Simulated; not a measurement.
Input of the run:

```yaml
crystal:
  lattice:
    - [5.5822227355, 0.0, 0.0]
    - [-2.7911113678, 4.8343466985, 0.0]
    - [0.0, 0.0, 6.08246788]
  atoms:
    - { symbol: Ti, position: [0.46693675, 0.0, 0.3333333333] }
    - { symbol: Ti, position: [0.0, 0.46693675, 0.6666666667] }
    - { symbol: Ti, position: [0.53306325, 0.53306325, 0.0] }
    - { symbol: O, position: [0.58106572, 0.85143318, 0.1206639333] }
    - { symbol: O, position: [0.72963254, 0.14856682, 0.5460027333] }
    - { symbol: O, position: [0.27036746, 0.41893428, 0.7873306] }
    - { symbol: O, position: [0.85143318, 0.58106572, 0.8793360667] }
    - { symbol: O, position: [0.14856682, 0.72963254, 0.4539972667] }
    - { symbol: O, position: [0.41893428, 0.27036746, 0.2126694] }
hamiltonian:
  xc: r2scan
  pseudopotentials: { kind: paw }
kpoints:
  mp_grid: { grid: [6, 6, 5] }
  band_path:
    path:
      - [[0.0, 0.0, 0.0], [0.5, 0.0, 0.0], [0.3333333333, 0.3333333333, 0.0], [0.0, 0.0, 0.0], [0.0, 0.0, 0.5], [0.5, 0.0, 0.5], [0.3333333333, 0.3333333333, 0.5], [0.0, 0.0, 0.5]]
      - [[0.5, 0.0, 0.5], [0.5, 0.0, 0.0]]
      - [[0.3333333333, 0.3333333333, 0.0], [0.3333333333, 0.3333333333, 0.5]]
    npoints: 10
scf:
  occupations: { method: fermi_dirac, width: 0.05 }
  n_extra_bands: 22
output:
  forces: true
  stress: true
  eigenvalues: true
  fatbands: true
```

System: TiO₂, space group P3_121 (No. 152), 9 atoms in the cell.

Level of theory: r2SCAN, built-in PAW, no spin polarisation, no spin-orbit coupling, 6×6×5 k mesh, 500 eV cutoff.

What will the band structure look like? The path is Γ–M–K–Γ–A–L–H–A|L–M|K–H.

The bands leave a gap. The gap along this path is 4.01 eV and direct: both edges lie at A. At Γ the lowest conduction band lies only 0.05 eV higher. At M the top valence band lies only 0.03 eV lower. The top valence level at A is a single band, not degenerate (spin aside). The next level lies only 0.05 eV lower. The top valence band spans 0.4 eV and the lowest conduction band 0.8 eV. The direct gaps are 4.37 eV at Γ, 4.21 eV at K and 4.01 eV at A.

The PAW data sets were made with another functional. LDA, GGA and most meta-GGA functionals understate gaps. The usual form of TiO2 is rutile or anatase.

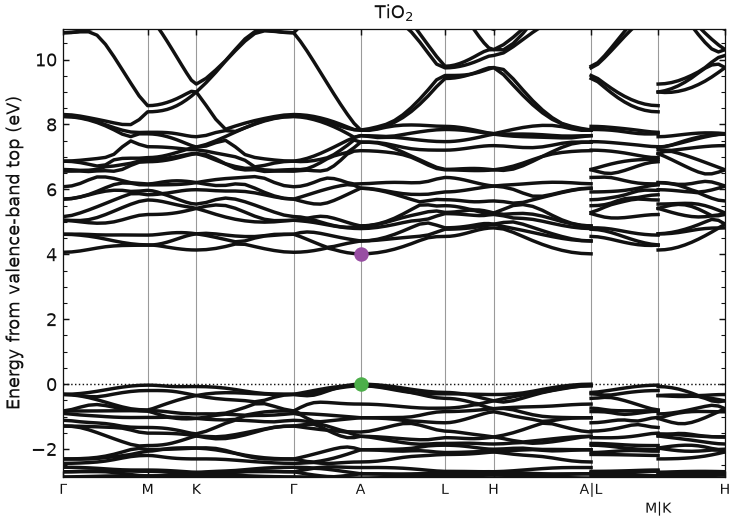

Band structure. Energies are counted from the top of the valence band.

Time and hardware: the r2SCAN band structure behind this (9 atoms in its input) took 49 s (wall time) on 4 threads of Arm Neoverse V1, with a peak memory of 1.1 GiB. The command was `dft run input.yaml --threads 4 --pin off --max-ram 11264MiB --backend cpu --events-out ev --progress --plain --runs-dir out`. The host was shared with other jobs. The program was a development build.
